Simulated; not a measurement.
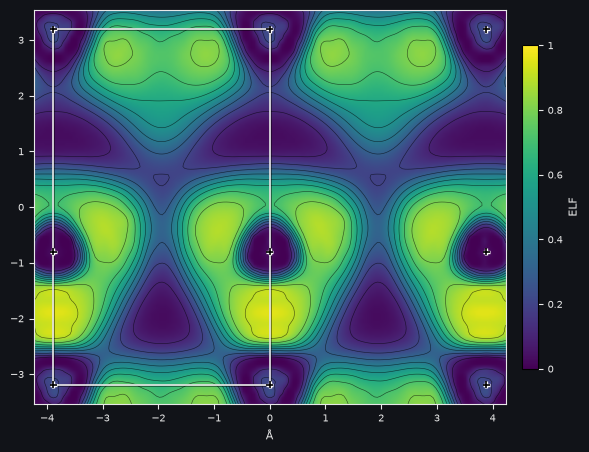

The ELF on a plane through atoms (crosses mark nuclei in the plane).

These are results of an electronic-structure code, DFT PBE, scalar-relativistic, plane waves, PAW, not measurements.

Candidates:
A. BP, a = 4.55 Å, b = 4.55 Å, c = 4.55 Å, α = 90.00°, β = 90.00°, γ = 90.00°. Space group F-43m; a cell that goes back to a database of computed crystals (as listed there, or changed since), not necessarily the ambient phase.
B. AlP, a = 3.89 Å, b = 3.89 Å, c = 6.38 Å, α = 90.00°, β = 90.00°, γ = 120.00°. Space group P6₃mc; a cell that goes back to a database of computed crystals (as listed there, or changed since), not necessarily the ambient phase.
C. RbCl, a = 4.00 Å, b = 4.00 Å, c = 4.00 Å, α = 90.00°, β = 90.00°, γ = 90.00°. Space group Pm-3m; a cell that goes back to a database of computed crystals (as listed there, or changed since), not necessarily the ambient phase.

Which candidate gave the map?

Answer. Candidate B: AlP on the (010) plane of the conventional cell, which holds Al and P. Al–P (2.39 Å): the ELF peaks at about 0.95 between the atoms, as expected for localised, covalent bonding.

Run times: 3 timed runs behind this (PBE cell relaxation; inputs of 2 to 4 atoms) needed 1.9 to 10 s of wall time each, on 1 to 4 threads of Arm Neoverse V1 or Intel Xeon 6975P-C (Granite Rapids). The hosts were shared, and the program was a development build.
